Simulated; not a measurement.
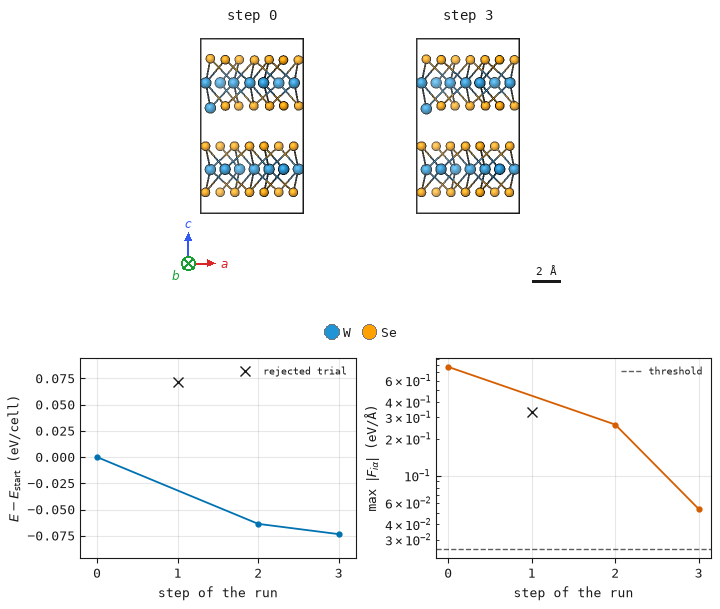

First and last geometry of a relaxation of a defect cell of composition W5Se9 (cell charge −1), with the history of the run. A ball-and-stick model of the cell of the calculation, seen along the b axis.

Case: W on a Se site (f), charge -1, atoms relaxed at the host's cell.

Method: DFT PBE+D3(BJ), scalar-relativistic, plane waves, PAW. Set-up: plane-wave cutoff 420 eV; k-point mesh 2 × 2 × 2; occupations gaussian; smearing width 0.01 eV; collinear spin; atoms relaxed in a fixed cell; force threshold 0.025 eV/Å; at most 45 steps.

Q: Read the history and describe the run.

A: The run was cut off at its time limit before the relaxation converged, so the last structure is only a point on the way. The energy falls by 73.5 meV per cell of the calculation in 2 accepted moves (3 points after the start). The largest force component goes from 0.78 to 0.053 eV/Å. The line search rejected the trial step at point 1 of the run, counted from 0. The largest move is that of a W atom, 0.066 Å along −c. By element the largest moves are W 0.066 Å, Se 0.039 Å. The cell stays as it was. Some distances before and after: W–W 2.568 → 2.641 Å, W–W 3.128 → 3.188 Å, Se–W 2.555 → 2.537 Å, Se–W 2.575 → 2.562 Å. The run took 10 min on 4 threads of Arm Neoverse V1, with other jobs on the host, peak memory 5.8 GiB.

Limits of the set-up: the cell is charged, on a uniform background, and energies carry no finite-size correction.
